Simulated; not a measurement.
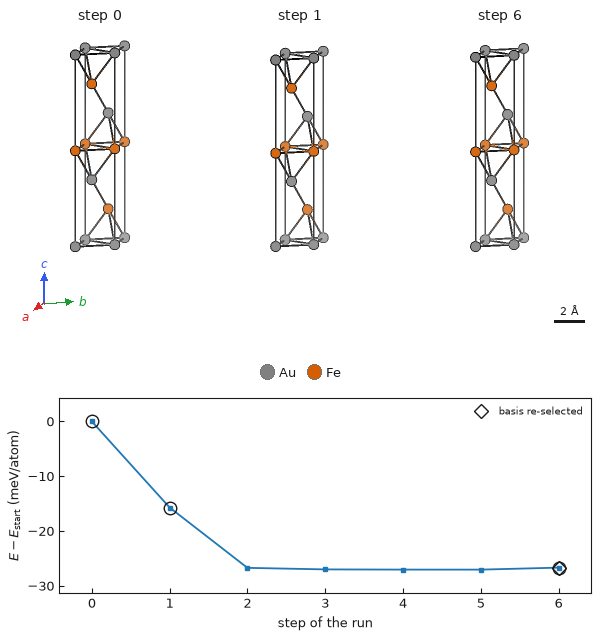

Frames of a relaxation of crystalline FeAu (set up in R-3m), marked on the history of the run. A ball-and-stick model of the conventional cell (3 times the calculation's cell), seen slightly off an axis. Lengths and directions refer to the drawn axes.

The run lets cell and atoms move.

Theory: Kohn-Sham DFT of a periodic cell, PBEsol, built-in PAW.

The input:
```yaml
crystal:
  lattice:
    - [1.4117478522, 0.8150730025, 4.4694532999]
    - [-1.4117478522, 0.8150730025, 4.4694532999]
    - [0.0, -1.630146005, 4.4694532999]
  atoms:
    - { symbol: Au, position: [0.0, 0.0, 0.0] }
    - { symbol: Fe, position: [0.5, 0.5, 0.5], spin: 3.0 }
hamiltonian:
  xc: pbesol
  pseudopotentials: { kind: paw }
magnetization:
  spin_polarized: true
kpoints:
  mp_grid: { grid: [8, 8, 8] }
scf:
  occupations: { method: fermi_dirac, width: 0.05 }
output:
  forces: true
  stress: true
  eigenvalues: true
  write_density: true
  write_potential: true
  elf: true
  volumetric_format: npy
relax:
  f_tol: 0.01
  max_steps: 40
  cell: { stress_tol: 0.05 }
```

Launched with:
```bash
dft run input.yaml --threads 2 --pin off --max-ram 5632MiB --backend cpu --events-out ev --progress --plain --runs-dir out
```

> What happens along the run?

The atoms keep their places relative to the cell (all moves are under 0.005 Å). The drawn cell changes as follows: a = b 2.823 → 2.755 Å (−2.4 %), c 13.408 → 13.233 Å (−1.3 %); the volume changes by −6.1 %. Some distances before and after: Fe–Fe 2.823 → 2.755 Å, Au–Au 2.823 → 2.755 Å, Au–Fe 2.766 → 2.719 Å. The space group stays R-3m (No. 166). Over 5 accepted moves (6 points after the start) the energy falls by 26.7 meV per atom. All forces vanish by symmetry, so only the cell relaxes. The pressure goes from −8.65 to 0.01 GPa. At 1 point the geometry stayed and the basis and grid were re-selected for the new cell (energy shift of 0.4 meV per atom at most each time). Energy changes below include the shifts from bases selected anew. From step 0 to 1: volume −9.6 %, energy −15.7 meV per atom. From step 1 to 6: volume +3.9 %, energy −11.0 meV per atom.

Cost: the PBEsol cell relaxation behind this (2 atoms in its input) needed 20 s of wall time on 2 threads of Arm Neoverse V2, with a peak memory of 0.37 GiB. The host was shared, so the time is rough. The program was a development build.
